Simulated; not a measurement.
**Geometry relaxation of WTeSe**

The run: geometry relaxation of WTeSe (6 atoms in the cell). Method and program: DFT PBE+D3(BJ), scalar-relativistic, plane waves, PAW, no spin polarisation.

The structure derives from a Materials Project entry. Figures and captions count atoms from 1; the log counts them from 0 in places.

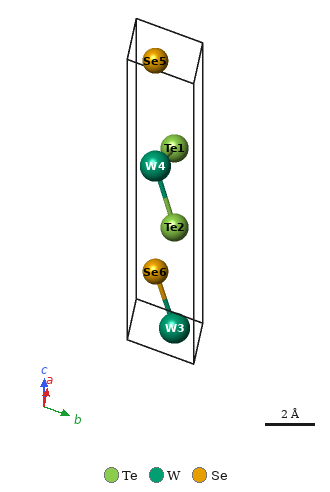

*The structure as given in the input (ball-and-stick view of the cell of the calculation, seen at an oblique angle; atoms are numbered from 1 in the order of the input).*

Near neighbours in the crystal (not all of them lie inside the picture): Te has 3 W at 2.71 Å; W has 6 Se at 2.56 Å; W has 6 Te at 2.71 Å; Se has 3 W at 2.56 Å.

Input file
```yaml
crystal:
  lattice:
    - [3.3847455471, 0.0, 0.0]
    - [-1.6923727736, 2.9312756292, 0.0]
    - [0.0, 0.0, 13.2863567694]
  atoms:
    - { symbol: Te, position: [0.3333333333, 0.6666666667, 0.6920213084] }
    - { symbol: Te, position: [0.3333333333, 0.6666666667, 0.4099765524] }
    - { symbol: W, position: [0.3333333333, 0.6666666667, 0.0508690319] }
    - { symbol: W, position: [0.6666666667, 0.3333333333, 0.5510004725] }
    - { symbol: Se, position: [0.6666666667, 0.3333333333, -0.0730711573] }
    - { symbol: Se, position: [0.6666666667, 0.3333333333, 0.1748077921] }
basis:
  ecutwfc: 420
kpoints:
  mp_grid: { grid: [12, 12, 2] }
hamiltonian:
  xc: pbe
  dispersion: d3bj
scf:
  occupations: { method: gaussian, width: 0.02 }
output:
  forces: true
  stress: true
  eigenvalues: true
  write_density: true
  write_potential: true
  elf: true
  volumetric_format: npy
relax:
  adjacent_minimum: "off"
  f_tol: 0.005
  max_steps: 80
  cell: { stress_tol: 0.05 }
```

Hardware: 4 threads of Arm Neoverse V1, 24 GiB of memory available, shared host.

Command:
```bash
dft run input.yaml --threads 4 --pin off --max-ram 9216MiB --backend cpu --events-out ev --progress --plain --runs-dir out
```

What the program printed
```
Engine: dft, aarch64-unknown-linux-gnu
Pseudopotentials: kind: paw
Pseudopotential: Te, paw, valence charge 16, recommended cutoff 420 eV (normal), Te.paw
Pseudopotential: W, paw, valence charge 14, recommended cutoff 420 eV (normal), W.paw
Pseudopotential: Se, paw, valence charge 16, recommended cutoff 420 eV (normal), Se.paw
Functional definition: PBE
  parameter kappa = 0.804
  parameter beta = 0.06672455060314922
  exchange = pbe_x(kappa = kappa, mu = beta*pi^2/3)
  correlation = pbe_c(beta = beta)
Crystal: 6 atoms, lattice volume = 131.822 Å³
Basis set: ecut = 420 eV, 2589 PW (Γ), exchange–correlation on 48×48×180 points (8 copies of the dense FFT grid, shifted against one another)
Bands: 56, of which v1, the nominal top of the filled ones, is band 46 counted from 1 (45 counted from 0)
Symmetry: 6 space group operations
Space group: P3m1 (ITA 156), of the structure as read, at distance tolerance 5.1e-5 Å
k-points: 38 of 288 (time reversal used)
Non-local potential: Te, projectors of the file, l = 0: 2, l = 1: 2, l = 2: 2, l = 3: 2
Non-local potential: W, projectors of the file, l = 0: 3, l = 1: 2, l = 2: 2, l = 3: 1
Non-local potential: Se, projectors of the file, l = 0: 2, l = 1: 2, l = 2: 3, l = 3: 1
PAW form: soft (Blöchl's): semilocal exchange-correlation on the pseudo side does not see the compensation charge
PAW one-centre angular grid: Te, 590 points (default); XC on 64 Gauss nodes
PAW one-centre angular grid: W, 590 points (default); XC on 64 Gauss nodes
PAW one-centre angular grid: Se, 590 points (default); XC on 64 Gauss nodes
Initial density: superposition of atomic densities (neutral atoms: chi_scale 0, normalization atom), corrected by the library's trained network
Initial wavefunctions: pseudopotential atomic-orbital guess
Functional: x = pbe(κ = 0.804, μ = 0.2195149727645171), c = pbe(β = 0.06672455060314922)
SCF iter   1: F=—  HF=-45672.358714 eV  |F-HF|=—  |Δ(HF+E_count)|=         —  Δρ=4.96e-3  dr2=1.75e-1  ethr=1.77e-3  ⟨swp⟩=6.9  Hψ=8222  notcnv=0  defer=1
preconditioner: auto → Resta (q_TF=auto, 2.570 Å⁻¹)  ε∞=6.4  [insulator: Δε(μ)=0.670 eV  Ē_g=8.387 eV  σ=0.020 eV  W_gap=1.00  n_scr=40 (ndim 8)  ℏωp=19.4 eV  f_vac=0.021  D(μ)=0.00/eV (n_scr^D=0)  ε∞_Penn≈6.4]
SCF iter   2: F=—  HF=-45672.344934 eV  |F-HF|=—  |Δ(HF+E_count)|=   1.38e-2  Δρ=3.23e-3  dr2=3.67e-2  ethr=1.91e-4  ⟨swp⟩=2.4  Hψ=2755  notcnv=0  defer=86
SCF iter   3: F=—  HF=-45672.340263 eV  |F-HF|=—  |Δ(HF+E_count)|=   4.67e-3  Δρ=1.38e-3  dr2=1.61e-2  ethr=3.98e-5  ⟨swp⟩=2.3  Hψ=2804  notcnv=0  defer=96
SCF iter   4: F=—  HF=-45672.338191 eV  |F-HF|=—  |Δ(HF+E_count)|=   2.07e-3  Δρ=5.13e-4  dr2=7.23e-4  ethr=1.75e-5  ⟨swp⟩=2.2  Hψ=2671  notcnv=0  defer=96
SCF iter   5: F=—  HF=-45672.338113 eV  |F-HF|=—  |Δ(HF+E_count)|=   7.80e-5  Δρ=2.31e-4  dr2=1.20e-4  ethr=7.86e-7  ⟨swp⟩=2.2  Hψ=3502  notcnv=0  defer=95
SCF iter   6: F=—  HF=-45672.338108 eV  |F-HF|=—  |Δ(HF+E_count)|=   4.73e-6  Δρ=7.78e-5  dr2=1.16e-5  ethr=1.31e-7  ⟨swp⟩=2.0  Hψ=3583  notcnv=0  defer=95
SCF iter   7: F=—  HF=-45672.338126 eV  |F-HF|=—  |Δ(HF+E_count)|=   1.78e-5  Δρ=3.45e-5  dr2=3.22e-6  ethr=1.26e-8  ⟨swp⟩=2.0  Hψ=2732  notcnv=0  defer=95
SCF iter   8: F=—  HF=-45672.338126 eV  |F-HF|=—  |Δ(HF+E_count)|=   2.55e-7  Δρ=1.06e-5  dr2=2.12e-7  ethr=3.50e-9  ⟨swp⟩=2.0  Hψ=3673  notcnv=0  defer=95
SCF iter   9: F=-45672.338126 eV  HF=-45672.338126 eV  |F-HF|=2.64e-8  |Δ(HF+E_count)|=   1.54e-7  Δρ=4.00e-6  dr2=2.34e-8  ethr=1.09e-10  ⟨swp⟩=15.2  Hψ=14966  notcnv=0
SCF 1 converged in 9 iterations: F = -45672.338126 eV  dr2 = 2.34e-8
  greatest PAW one-centre occupation: 1.000 electrons in one spin orbital (limit 2), on the Se atom at site 4 (counted from 0), in its partial waves of l = 2
relax step   1: F+E_penalty+E_count = -45672.33812614 eV  Δ(F+E_penalty+E_count) = +0.000e0 eV  max|allowed force component| = 1.519e-3 eV/Å  Δτ_max = 0.0000 Å  P = -0.013 GPa  Ω = 131.822 Å³  (9 SCF iters, dr2 threshold 1.00e-7 eV, accepted)
Initial density: handed on by an earlier stage of this run
Initial wavefunctions: pseudopotential atomic-orbital guess (no wavefunctions were taken with the density)
iter 1 solved again at ethr=1.05e-7 eV; its pass at ethr=3.10e-3 eV (dr2=9.64e-5 eV) is discarded
SCF iter   1: F=—  HF=-45672.338113 eV  |F-HF|=—  |Δ(HF+E_count)|=         —  Δρ=4.03e-6  dr2=2.37e-8  ethr=1.05e-7  ⟨swp⟩=3.7  Hψ=14004  notcnv=0
eigensolver tolerance schedule: the retry pair's looser diagonalisation over-reported the residual by 4071.55 of it (diagonalisation noise at 0.16 of the residual, at the tolerance the schedule requests for it); recorded, not acted on — ethr = c·dr2/N_el stays at c = 1.0e-1
preconditioner: auto → Resta (q_TF=auto, 2.570 Å⁻¹)  ε∞=6.4  [insulator: Δε(μ)=0.726 eV  Ē_g=8.387 eV  σ=0.020 eV  W_gap=1.00  n_scr=40 (ndim 8)  ℏωp=19.4 eV  f_vac=0.019  D(μ)=0.00/eV (n_scr^D=0)  ε∞_Penn≈6.4]
SCF iter   2: F=—  HF=-45672.338126 eV  |F-HF|=—  |Δ(HF+E_count)|=   1.27e-5  Δρ=2.75e-6  dr2=1.08e-8  ethr=2.57e-11  ⟨swp⟩=3.2  Hψ=4557  notcnv=0
SCF iter   3: F=—  HF=-45672.338126 eV  |F-HF|=—  |Δ(HF+E_count)|=   1.62e-8  Δρ=8.00e-7  dr2=2.13e-9  ethr=1.18e-11  ⟨swp⟩=2.0  Hψ=2802  notcnv=0
SCF iter   4: F=—  HF=-45672.338126 eV  |F-HF|=—  |Δ(HF+E_count)|=  4.37e-10  Δρ=3.81e-7  dr2=3.09e-10  ethr=2.32e-12  ⟨swp⟩=2.0  Hψ=2684  notcnv=0
SCF iter   5: F=-45672.338126 eV  HF=-45672.338126 eV  |F-HF|=7.28e-12  |Δ(HF+E_count)|=  1.46e-11  Δρ=2.15e-7  dr2=5.96e-11  ethr=1.00e-12  ⟨swp⟩=5.3  Hψ=9878  notcnv=0
SCF 2 converged in 5 iterations: F = -45672.338126 eV  dr2 = 5.96e-11
relax step   2: F+E_penalty+E_count = -45672.33812614 eV  Δ(F+E_penalty+E_count) = -6.439e-9 eV  max|allowed force component| = 1.510e-3 eV/Å  Δτ_max = 0.0000 Å  P = -0.013 GPa  Ω = 131.822 Å³  stress off target by 2.16e-2 GPa  SCF on the basis re-selected at this cell (its energy is not comparable with the rows above)  (5 SCF iters)
```

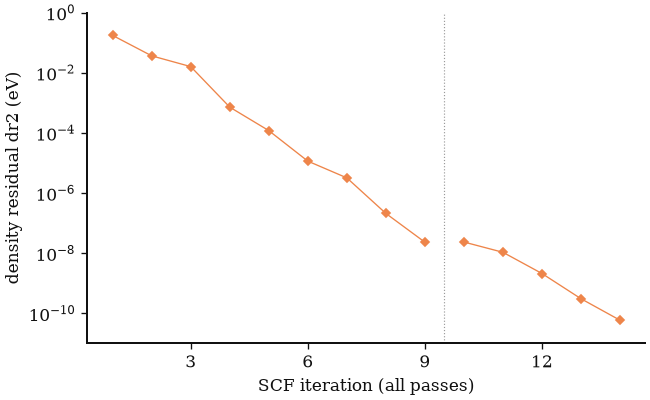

*Convergence of the self-consistent field: density residual dr2 against the SCF iteration. The dotted lines part the SCF passes of the relaxation: geometry steps, rejected trials and re-solves on a re-selected basis.*

The passes take 9 and 5 iterations.

```
basis re-selected at this cell: Δ(F+E_penalty+E_count) = -6.439e-9 eV, ΔP = -0.000 GPa vs the last step (what re-selecting the basis moved, of the pressure what is left beyond the Pulay correction that the steps carried, after the strain that the cell walked since its last selection, with what the two solves' SCF thresholds leave and, on support functions, any second-order correction that the steps lacked; it is no measure of the basis error at this ecutwfc). This SCF's stress stands 2.16e-2 GPa from its target on what of the cell is left free (relax.cell.stress_tol is 5.00e-2 GPa) and its largest allowed force component is 1.51e-3 eV/Å (relax.f_tol is 5.00e-3 eV/Å): within both
SCF converged after 5 iterations
Free energy (F): -45672.338126 eV
Harris-Foulkes:  -45672.338126 eV  (|F-HF|=7.28e-12)
Internal energy: -45672.338126 eV  (E = F + TS)
E sigma→0 (E₀):  -45672.338126 eV
Fermi energy:    13.911021 eV
--- Per-component energies (eV) ---
  E_band       = -1396.491154
  E_kinetic    = 1504.174632
  E_local      = -8913.612373  (includes V_loc(G=0)·N_el)
  E_nonlocal   = -1807.799610
  E_hartree    = 4640.790854
  E_xc         = -993.227128
  E_vxc        = -885.637401  (∫ρ·V_xc dr)
  E_paw        = -30274.273831  (= ΣΔE_a)
  E_vpaw       = -575.196774  (= ΣTr[D̂ρ^β])
  E_aug_tail   = -0.001666  (compensation charges beyond the density's cutoff)
  E_ewald      = -9825.303966
  E_disp       = -3.085038  (pairwise vdW)
  E_smearing   = -0.000000  (= −TS)
  E_closure    = -0.000000  (closes the sum)
  Σ components = -45672.338126   (vs F -45672.338126, Δ=0.00e0)
--- Forces (eV/Å), atoms counted from 1 ---
  atom   1  Te     0.00000000     0.00000000    -0.00150441
  atom   2  Te     0.00000000    -0.00000000     0.00009893
  atom   3  W      0.00000000     0.00000000     0.00042405
  atom   4  W     -0.00000000     0.00000000    -0.00091782
  atom   5  Se    -0.00000000     0.00000000     0.00038902
  atom   6  Se     0.00000000     0.00000000     0.00150965
  max |Σ_I F_I| component: 5.69e-7 eV/Å
--- Stress (GPa, compression-positive) ---
       -0.008859       0.000000      -0.000000
        0.000000      -0.008859       0.000000
       -0.000000       0.000000      -0.021553
  P = ⅓ Tr σ = -0.0131 GPa (-0.131 kbar)
--- Band table (eV; the first three rows and the last of 38) ---
  k-point 0: bands = ["-61.0516", "-60.1646", "-34.5602", "-34.5602", "-34.5595", "-34.5595", "-34.5320", "-34.5320", "-34.5307", "-34.5307", "-34.5202", "-34.5176", "-25.2775", "-25.2319", "-25.2319", "-24.5184", "-24.3695", "-24.3695", "-23.1580", "-23.1580", "-23.1455", "-23.1455", "-23.0944", "-23.0944", "-23.0925", "-23.0860", "-23.0767", "-23.0767", "-1.6409", "-0.4163", "-0.0029", "1.0993", "6.4728", "7.9549", "9.7780", "10.4643", "10.4643", "11.5519", "11.5519", "12.0418", "12.0418", "12.2669", "12.7616", "13.0087", "13.0087", "13.4606", "15.6921", "15.6921", "15.8910", "15.8910", "17.1488", "17.1488", "17.3925", "17.3925", "17.5914", "19.7892"]
  k-point 1: bands = ["-61.0516", "-60.1646", "-34.5602", "-34.5602", "-34.5595", "-34.5595", "-34.5320", "-34.5320", "-34.5307", "-34.5307", "-34.5202", "-34.5176", "-25.2776", "-25.2319", "-25.2319", "-24.5184", "-24.3695", "-24.3695", "-23.1580", "-23.1580", "-23.1455", "-23.1455", "-23.0944", "-23.0944", "-23.0925", "-23.0860", "-23.0767", "-23.0767", "-1.6372", "-0.4767", "0.0945", "1.0479", "6.8447", "7.2889", "10.4643", "10.4643", "10.9600", "10.9812", "11.5516", "11.5516", "12.0427", "12.0427", "13.0078", "13.0078", "13.1938", "13.3925", "15.6902", "15.6902", "15.8950", "15.8950", "17.1590", "17.1590", "17.3783", "17.3783", "17.7128", "19.7849"]
  k-point 2: bands = ["-61.0511", "-60.1641", "-34.5601", "-34.5599", "-34.5596", "-34.5593", "-34.5320", "-34.5320", "-34.5308", "-34.5307", "-34.5201", "-34.5175", "-25.2751", "-25.2436", "-25.2346", "-24.5199", "-24.3798", "-24.3725", "-23.1565", "-23.1558", "-23.1464", "-23.1439", "-23.0946", "-23.0929", "-23.0914", "-23.0847", "-23.0776", "-23.0759", "-1.5475", "-0.3680", "0.1152", "1.1788", "6.6002", "8.0851", "9.7126", "10.1689", "10.5535", "11.3554", "11.3910", "11.7514", "12.1438", "12.3101", "12.4756", "12.8430", "13.1415", "13.2973", "15.5428", "15.6699", "15.7616", "15.8638", "16.7196", "16.7311", "17.1529", "17.2494", "18.1407", "20.1637"]
  k-point 37: bands = ["-61.0440", "-60.1572", "-34.5589", "-34.5580", "-34.5577", "-34.5576", "-34.5334", "-34.5324", "-34.5316", "-34.5316", "-34.5186", "-34.5159", "-25.3628", "-25.3406", "-25.2371", "-24.5425", "-24.4875", "-24.4739", "-23.1408", "-23.1389", "-23.1369", "-23.1260", "-23.1039", "-23.1032", "-23.0663", "-23.0650", "-23.0618", "-23.0499", "0.3558", "0.5757", "3.1068", "3.1605", "7.7629", "7.8072", "8.1480", "8.3348", "8.7922", "8.9068", "9.1356", "9.4709", "10.1514", "10.6344", "10.7012", "11.3157", "12.9097", "13.4666", "14.2747", "15.2017", "15.2033", "15.8236", "16.2423", "16.6502", "16.9901", "17.9582", "18.5709", "19.1116"]
--- Relaxed structure (1 steps of the walk, 1 accepted, 1 SCFs on fresh bases) ---
  F+E_penalty+E_count = -45672.33812614 eV   max|allowed force component| = 1.510e-3 eV/Å   (the final SCF, on the basis selected at the relaxed cell)
  cell:  # Å, volume = 131.8222 Å³
    - [3.3847455471376096, 2.8867477885948513e-11, 0.0]
    - [-1.6923727735938048, 2.9312756291529953, 0.0]
    - [0.0, 0.0, 13.2863567694]
  atoms:
    - { symbol: Te, position: [0.3333333333333333, 0.6666666666666666, 0.6920213084000001] }
    - { symbol: Te, position: [0.3333333333333333, 0.6666666666666666, 0.4099765524000001] }
    - { symbol: W, position: [0.3333333333333333, 0.6666666666666666, 0.0508690319] }
    - { symbol: W, position: [0.6666666666666666, 0.33333333333333326, 0.5510004725] }
    - { symbol: Se, position: [0.6666666666666666, 0.33333333333333326, -0.07307115730000001] }
    - { symbol: Se, position: [0.6666666666666666, 0.33333333333333326, 0.1748077921] }
```

Trajectory as extended XYZ (Å, eV, eV/Å), 2 frames, from step=1 to step=2
```
6
Lattice="3.3847 0.0000 0.0000 -1.6924 2.9313 0.0000 0.0000 0.0000 13.2864" Properties=species:S:1:pos:R:3:forces:R:3 step=1 energy=-45672.33813 pressure_GPa=-0.01
Te    0.0000    1.9542    9.1944    0.0000   0.0000  -0.0015
Te    0.0000    1.9542    5.4471    0.0000   0.0000   0.0001
W     0.0000    1.9542    0.6759    0.0000   0.0000   0.0004
W     1.6924    0.9771    7.3208    0.0000   0.0000  -0.0009
Se    1.6924    0.9771   -0.9708    0.0000   0.0000   0.0004
Se    1.6924    0.9771    2.3226    0.0000   0.0000   0.0015
6
Lattice="3.3847 0.0000 0.0000 -1.6924 2.9313 0.0000 0.0000 0.0000 13.2864" Properties=species:S:1:pos:R:3:forces:R:3 step=2 energy=-45672.33813 pressure_GPa=-0.01
Te    0.0000    1.9542    9.1944    0.0000   0.0000  -0.0015
Te    0.0000    1.9542    5.4471    0.0000   0.0000   0.0001
W     0.0000    1.9542    0.6759    0.0000   0.0000   0.0004
W     1.6924    0.9771    7.3208    0.0000   0.0000  -0.0009
Se    1.6924    0.9771   -0.9708    0.0000   0.0000   0.0004
Se    1.6924    0.9771    2.3226    0.0000   0.0000   0.0015
```

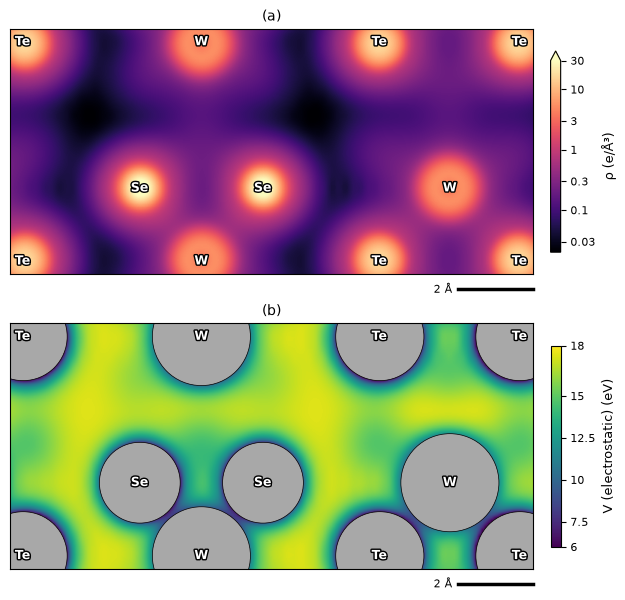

*(a) valence charge density (pseudo); (b) electrostatic potential (local pseudopotential plus Hartree) felt by an electron on the (110) plane of the conventional cell. Grey discs, where drawn, cover atomic cores.*

Atoms in the plane: Te, W and Se. W–Se (2.56 Å): ρ is about 0.53 e/Å³ halfway. Te–W (2.71 Å): the density is about 0.48 e/Å³ at the midpoint. Away from the nuclei the density in this plane falls to 0.02 e/Å³ at its lowest. Outside the cores the potential energy rises away from the atoms and is highest about 2.3 Å from the nearest atoms; outside the discs it spans about 11 eV, and its zero is arbitrary. The plotted fields are those of the smooth pseudo-waves, so they aren't physical inside the PAW spheres.

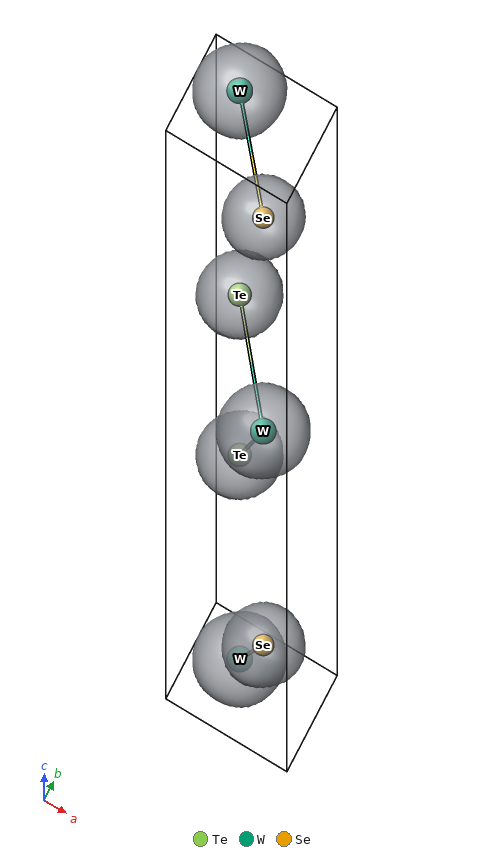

*Isosurface of the valence pseudo-density at 1 e/Å³ (grey), seen at an oblique angle. Sticks mark near contacts. The outline is the cell set on symmetry axes.*

At this value the density breaks into separate islands; it holds about 65 % of the electrons treated as valence (semicore included). It is pinched off along the W–Se (2.56 Å) and Te–W (2.71 Å) contacts. On the grid the lowest density along these lines, outside the cores, is 0.53 e/Å³ (W–Se, 2.56 Å) and 0.48 e/Å³ (Te–W, 2.71 Å).

Results in brief

```csv
quantity,value
outcome,converged
space group (tolerance 0.01 Å),P-6m2 (187)
electrons treated,92
free energy,−45672.3381 eV
Fermi energy,13.911 eV
gap on the k-point mesh,0.73 eV
pressure,−0.01 GPa
final volume,131.82 Å³
largest force (length of the vector) at the end,0.002 eV/Å
final cell,"a = 3.385 Å, b = 3.385 Å, c = 13.286 Å, α = 90.00°, β = 90.00°, γ = 120.00°"
wall time,17 s (CPU time 67 s)
peak memory,0.62 GiB
```

Remarks

Spin–orbit coupling is left out, which matters for W.
